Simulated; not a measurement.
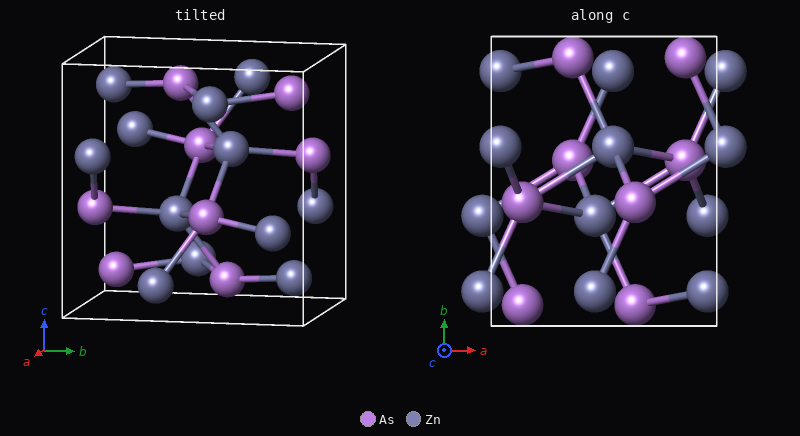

The figure gives a ball-and-stick picture of the atoms, viewed slightly off an axis and along the c axis. The wireframe shows the conventional unit cell. Cell: a = 5.72 Å, b = 7.35 Å, c = 7.63 Å, α = 90.00°, β = 90.00°, γ = 90.00°.

Provenance: a measured structure from the Crystallography Open Database, scaled to 102.9 % of the listed volume; not relaxed. The program was used for an electronic-structure calculation on it.

> State composition, symmetry and coordination.

The formula is ZnAs. Its lattice is primitive orthorhombic, its space group Pbca (No. 61). The cell comprises 8 formula units: 8 Zn, 8 As. Each As atom has four Zn and one As (about 2.5 to 2.7 Å to Zn, 2.5 Å to As) around it. Each Zn has four As at about 2.5 to 2.7 Å. The bonds build a three-dimensional framework.

All computed values are from the program, DFT, PAW plane waves, r2SCAN. Settings: a kinetic-energy cutoff of 500 eV, a 5×4×4 sampling of the Brillouin zone, cold smearing of 0.046 eV, no spin polarisation.

> Predict the gap.

A semiconductor at this level, with a gap of 0.88 eV on the k-mesh.

> Predict the Bader charges.

Zn +0.56 e; As -0.56 e.

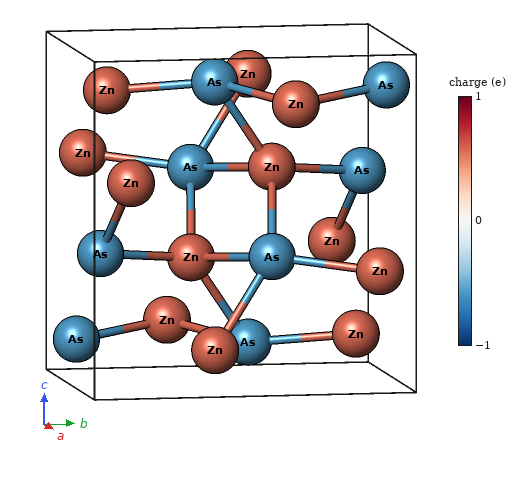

The atoms coloured by those charges. The run's cell of 16 atoms is drawn.

> Does this geometry sit at a stationary point of the energy?

No. The largest force is 0.11 eV/Å. The pressure is -2.3 GPa, so the cell would contract.

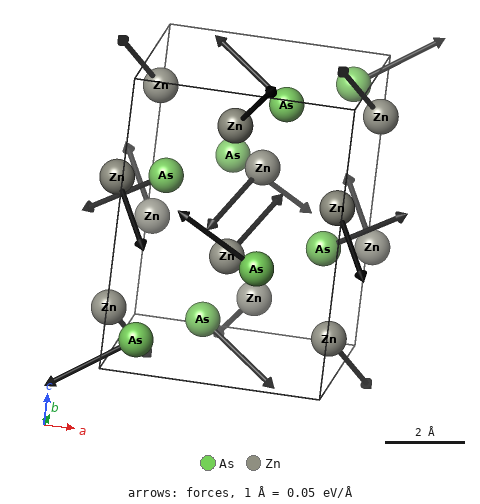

The forces as arrows. The run's cell of 16 atoms is drawn.

The run behind this (16 atoms in its input) needed 7.1 min of wall time on one thread (processor not recorded). The program was a development build.
